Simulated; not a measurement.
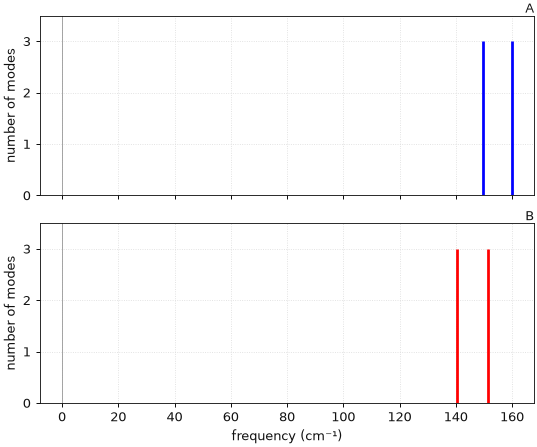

The figure compares two calculations of the zone-centre optical phonon frequencies (the three acoustic modes are left out). The first is for Sn₂Pt, space group Fm-3m (No. 225).

Starting cell:
```yaml
crystal:
  lattice:
    - [0.00000, 3.18258, 3.18258]
    - [3.18258, 0.00000, 3.18258]
    - [3.18258, 3.18258, 0.00000]
  atoms:
    - { symbol: Sn, position: [0.25000, 0.25000, 0.25000] }
    - { symbol: Sn, position: [0.75000, 0.75000, 0.75000] }
    - { symbol: Pt, position: [0.00000, 0.00000, 0.00000] }
```

Calculation: harmonic phonon frequencies at the zone centre with atoms at rest in the given cell, without the long-range term of polar modes, the three translations left out, imaginary frequencies are negative; plane waves with PAW datasets, Γ-centred k mesh. Level: LDA, no spin polarisation.

- wave cutoff: 420 eV
- k mesh: 12×12×12
- occupations: Fermi–Dirac
- smearing width: 0.15 eV
- volume relative to the relaxed cell: 0.98
- phonon method: linear response

In the second, the cell is compressed by 2.6 % in volume, to 20.93 Å³/atom.

> Which of A and B is the second calculation, and what did the change do?

A. The highest mode rises from 151.4 to 159.9 cm⁻¹ (+5.6 %) and the lowest optical mode rises from 140.6 to 149.8 cm⁻¹ (+6.5 %). The shift of the highest mode amounts to a Grüneisen parameter of 2.05.

For both, limits of the calculation: metal sensitive to the k mesh.

Timing: of two timed runs behind this (LDA phonon), the shorter took 70 s of wall time and the longer 76 s, on one thread of Arm Neoverse V2. Launch command: `dft run input.yaml --threads 1 --pin off --max-ram 3072MiB --backend cpu --events-out ev --progress --plain --runs-dir out`. The hosts were shared with other jobs. The program was a development build.
